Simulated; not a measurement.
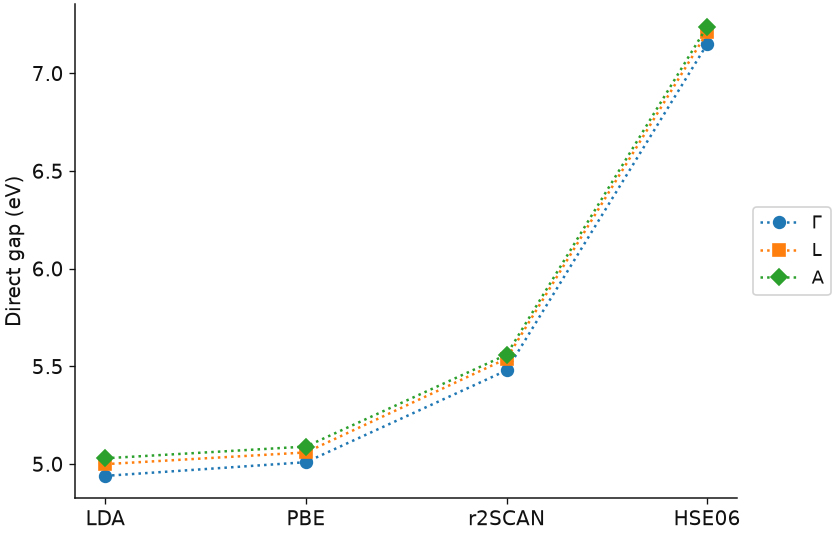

Direct gap at each named k point, by several methods on one cell of K2TiF6, space group P-3m1, 9 atoms in the cell, relaxed with r2SCAN; a = 5.700 Å, c = 4.604 Å (hexagonal axes). All runs are without spin-orbit coupling and carry no moments. The cell is at 4 GPa in PBE.

```
method  program  Γ (eV)  L (eV)  A (eV)
   LDA  unnamed    4.94    5.00    5.03
   PBE  unnamed    5.01    5.06    5.09
r2SCAN  unnamed    5.48    5.54    5.56
 HSE06  unnamed    7.15    7.21    7.24
```

Question: One method is left out: dielectric-dependent PBE0. Predict its row. It was run as: dielectric-dependent PBE0, built-in PAW set, 6×6×4 k mesh, 420 eV cutoff, fixed occupations.

Answer: Exact exchange opens the gap over the semilocal values shown, the highest of which is 5.48 eV (r2SCAN) at Γ. dielectric-dependent PBE0 gives 10.21 eV at Γ, 10.28 eV at L and 10.30 eV at A, which is +5.20 eV from PBE at Γ.

Question: Does dielectric-dependent PBE0 open these direct gaps by one amount over PBE?

Answer: The shifts are +5.20 eV at Γ, +5.22 eV at L and +5.21 eV at A, and at points that aren't plotted +5.21 eV (M), +5.18 eV (K) and +5.23 eV (H): over the named points that both runs hold, a spread of 0.05 eV on a mean of 5.21 eV, so one shift describes them well.

Question: How do the methods rank at Γ?

Answer: From low to high: LDA 4.94, PBE 5.01, r2SCAN 5.48, HSE06 7.15, dielectric-dependent PBE0 10.21 eV.

Settings. LDA: built-in PAW set, 6×6×6 k mesh, 420 eV cutoff, fixed occupations. PBE: built-in PAW set, 6×6×6 k mesh, 420 eV cutoff, Fermi-Dirac smearing of 0.02 eV. r2SCAN: built-in PAW set, 6×6×6 k mesh, 500 eV cutoff, fixed occupations. HSE06: built-in PAW set, 6×6×4 k mesh, 420 eV cutoff, fixed occupations.

These are five of the 6 methods that were run on this cell. LDA, r2SCAN, HSE06 and dielectric-dependent PBE0: the PAW data sets were made with another functional. LDA, GGA and most meta-GGA functionals understate gaps.

Cost: 5 timed runs behind this (inputs of 9 atoms) took 2.6 s to 3.6 min of wall time each (median 6.9 s), on 4 threads of Intel Xeon 6975P-C (Granite Rapids). Of these: LDA single point, 2.6 s; PBE band structure, 4.7 s; r2SCAN single point, 6.9 s; HSE06 single point, 2.8 min. Launch command: `dft run input.yaml --threads 4 --pin off --max-ram 7372MiB --backend cpu --events-out ev --progress --plain --runs-dir out`. Each time covers all that its run computed. The hosts were shared, so the times are rough. The program was a development build.
